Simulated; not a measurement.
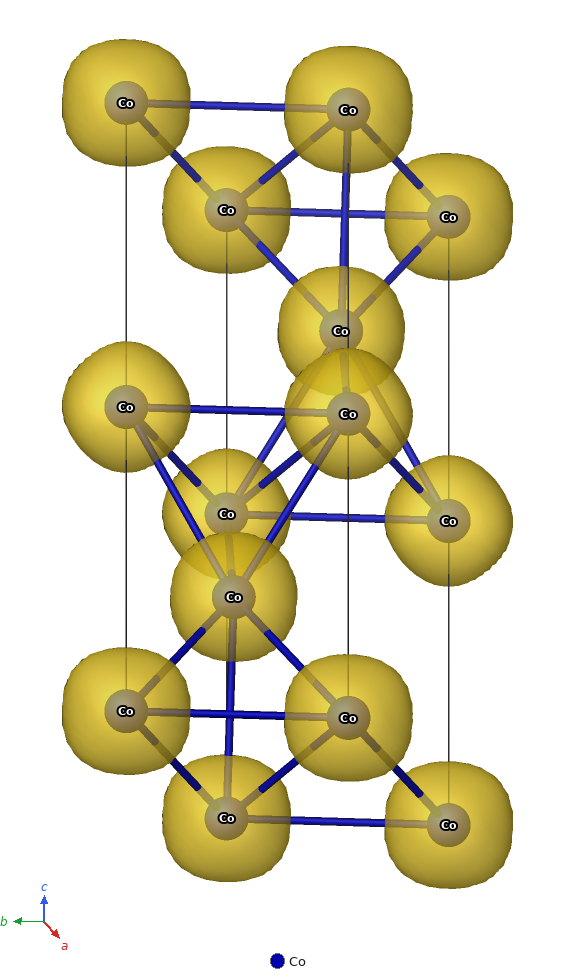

The picture shows: Co. Isosurface of the magnetisation density (up minus down) at +0.2 e/Å³ (yellow), seen at an oblique angle. Sticks mark near contacts.

Space group P6₃/mmc; a cell that goes back to a database of computed crystals (as listed there, or changed since), not necessarily the ambient phase; spin-polarised.

Method: DFT PBE, scalar-relativistic, plane waves, PAW.

In a PAW calculation such maps are meaningful between the atoms, not at the nuclei.

Describe the spin distribution.

Answer. The largest spin moments sit on Co: +1.7 μB (×4) in one cell of 4 atoms: parallel main moments (a ferromagnetic arrangement) in this solution. The cell of the calculation (4 atoms) carries 6.5 μB of net spin moment.

The PBE single point behind this (4 atoms in its input) needed 51 s of wall time on 2 threads of Intel Xeon at 2.5 GHz (Skylake/Cascade Lake), with a peak memory of 0.69 GiB. The host was shared, so the time is rough. The program was a development build.
